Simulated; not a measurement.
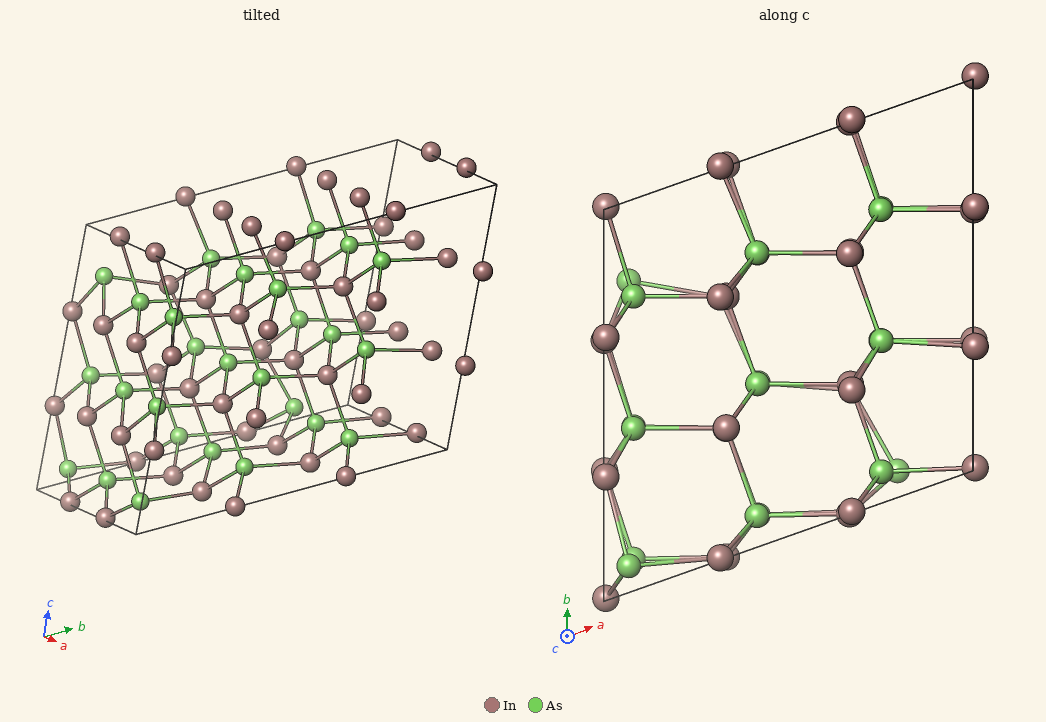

The image is a ball-and-stick drawing of a crystal, viewed slightly off an axis and along the c axis. Lines trace the edges of the simulation cell.

Edges and angles: a = 12.804 Å, b = 12.804 Å, c = 12.804 Å, α = 60.00°, β = 60.00°, γ = 60.00°.

The composition is In$_{26}$As$_{27}$.

State the lattice type.

Answer. Face-centred cubic.

How is In coordinated?

Answer. Each In has four As in a distorted tetrahedral arrangement at about 2.6 Å.

What extended units do the bonds make?

Answer. The bonds build a three-dimensional framework.

It derives from a structure as deposited in the Crystallography Open Database, repeated into a supercell with a point defect put in. The atoms were relaxed in a fixed cell with the program, DFT, PBE, plane-wave PAW, scalar-relativistic.

Run time: a run of the calculation behind this (53 atoms in its input) took 5.3 min of wall time on 4 threads of Arm Neoverse V1, with a peak memory of 6.2 GiB. The host was shared, so the time is rough. The program was a development build.
